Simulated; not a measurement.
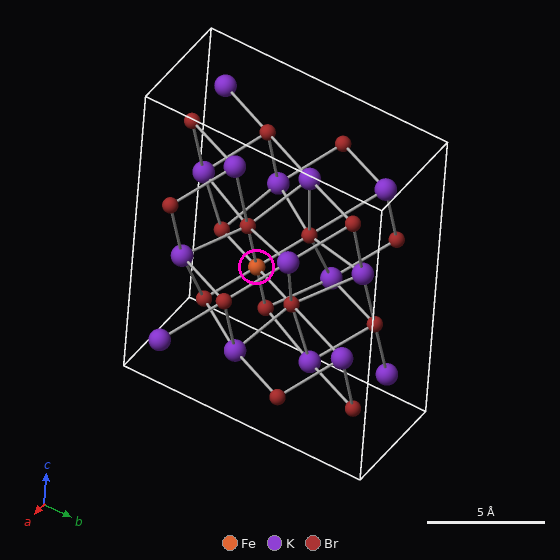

Shown here is a ball-and-stick view of the crystal, taken slightly off an axis. The supercell is drawn as a box. The host is KBr, in a cell of 32 sites, and the cell carries a charge of +1. A ring marks the defect's site.

### Name the defect and give its surroundings.

Iron on a potassium site (a substitutional impurity). It is bonded to six Br in an octahedral arrangement at about 2.7 Å.

The numbers come from an electronic-structure code, DFT PBE, scalar-relativistic, plane waves, PAW, using an energy cutoff of 420 eV, k-points on a 2×2×2 grid, Gaussian smearing of 0.01 eV, collinear spins.

### Does a spin moment come with the defect?

Yes, a net moment of 4.0 μB per cell in this solution.

The atoms were relaxed in the host's cell with DFT PBE, scalar-relativistic, plane waves, PAW.

Timing: the PBE relaxation behind this (32 atoms in its input) needed 67 s (wall time) on 4 threads (processor not recorded). The program was a development build.
